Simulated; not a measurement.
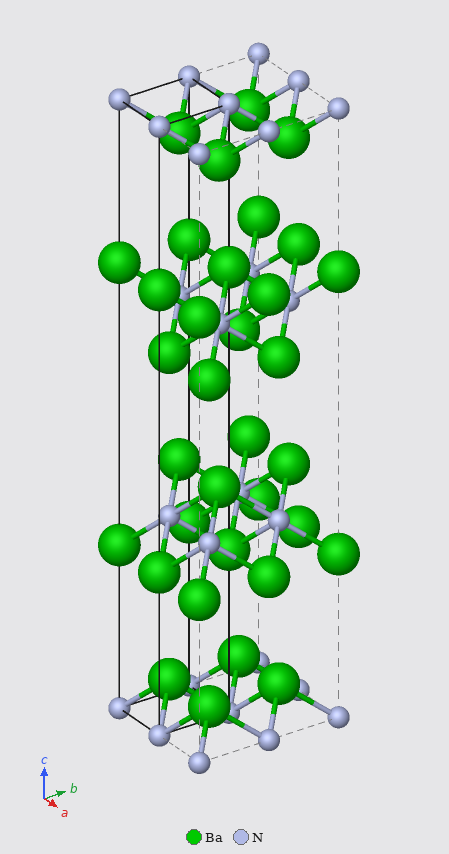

Drawn in the ball-and-stick manner and seen slightly off an axis. 2×2×1 cells are drawn; the solid outline is the conventional unit cell.

The formula is Ba2N. The structure has R-3m (No. 166) symmetry and a rhombohedral (trigonal R) lattice. Atoms per cell: 9 (6 Ba, 3 N). Each Ba atom is coordinated by three N in a trigonal pyramidal arrangement. The neighbours of N are six Ba in an octahedral arrangement. The bonds build Ba2N layers parallel to (001).

The initial geometry was a structure listed in the Materials Project. Earlier steps of the study may have refined or changed the cell and positions. A calculation with the program used it as input.

Run time: the run behind this (3 atoms in its input) needed 50 s of wall time on one thread of Intel Xeon Platinum 8488C (Sapphire Rapids). The host was shared, so the time is rough. The program was a development build.
